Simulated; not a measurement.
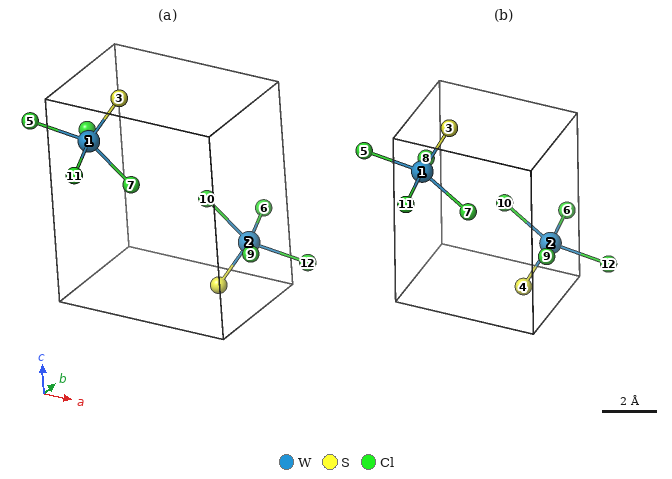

The structure of crystalline WSCl$_{4}$ (built on the database structure type) before (left) and after (right) a relaxation, at one scale.

A ball-and-stick model of the cell of the calculation, seen slightly off an axis.

Method: DFT, PBEsol, plane waves, PAW.

The input:
```yaml
crystal:
  lattice:
    - [6.8371830079, 0.0, 0.0]
    - [-1.2843690494, 8.1822759572, 0.0]
    - [-0.4747818449, -1.8043070439, 8.1713486641]
  atoms:
    - { symbol: W, position: [0.15322956, 0.21755567, 0.76162956] }
    - { symbol: W, position: [0.84677044, 0.78244433, 0.23837044] }
    - { symbol: S, position: [0.32848802, 0.28780175, 0.9872763] }
    - { symbol: S, position: [0.67151198, 0.71219825, 0.0127237] }
    - { symbol: Cl, position: [0.83991838, 0.12521167, 0.82906043] }
    - { symbol: Cl, position: [0.82539974, 0.06159497, 0.32772163] }
    - { symbol: Cl, position: [0.37232237, 0.27061596, 0.57317804] }
    - { symbol: Cl, position: [0.03865037, 0.45782174, 0.73257502] }
    - { symbol: Cl, position: [0.96134963, 0.54217826, 0.26742498] }
    - { symbol: Cl, position: [0.62767763, 0.72938404, 0.42682196] }
    - { symbol: Cl, position: [0.17460026, 0.93840503, 0.67227837] }
    - { symbol: Cl, position: [0.16008162, 0.87478833, 0.17093957] }
kpoints:
  mp_grid: { grid: [4, 4, 4] }
hamiltonian:
  xc: pbesol
scf:
  occupations: { method: fermi_dirac, width: 0.03 }
relax:
  f_tol: 0.01
  cell: {}
  max_steps: 120
output:
  write_density: true
  write_potential: true
  elf: true
  volumetric_format: npy
```

Question: Describe what moved and what it gained.

Answer: The energy falls by 24.5 meV per atom in 24 accepted moves (27 points after the start). The largest force component goes from 0.4 to 0.008 eV/Å. Pressure: −1.30 GPa at the start and 0.00 GPa at the end. The line search rejected the trial steps at points 17, 21 of the run, counted from 0. The SCF was repeated once at an unchanged geometry on a basis and grid sized afresh for the cell, which shifted the energy by 0.2 meV per atom at most. The largest moves relative to the cell, 0.50 Å, are those of Cl5 and Cl12. Cl12 goes roughly along [3 1 0]. Largest moves by element: Cl 0.50 Å, S 0.25 Å, W 0.14 Å. The volume changes by −29.0 %, with a 6.837 → 6.235 Å (−8.8 %), b 8.282 → 8.392 Å (+1.3 %), c 8.382 → 6.967 Å (−16.9 %), α 101.8° → 104.5°, β 93.2° → 84.8°, γ 98.9° → 113.2°. Near-neighbour distances that change, for instance: W1–Cl11 2.311 → 2.343 Å, W1–Cl8 2.301 → 2.274 Å, W1–Cl5 2.302 → 2.285 Å, W1–S3 2.105 → 2.093 Å. Bond angles that change, for instance: Cl5–W1–Cl7 151.6° → 157.3°, S3–W1–Cl11 103.7° → 100.2°, S3–W1–Cl5 104.2° → 101.3°. The space group stays P-1 (No. 2). The run took 80 s on 1 × NVIDIA H100 80GB HBM3 with 2 threads of AMD EPYC 7R13 Processor (Zen 3), with other jobs on the host, peak memory 1.5 GiB.
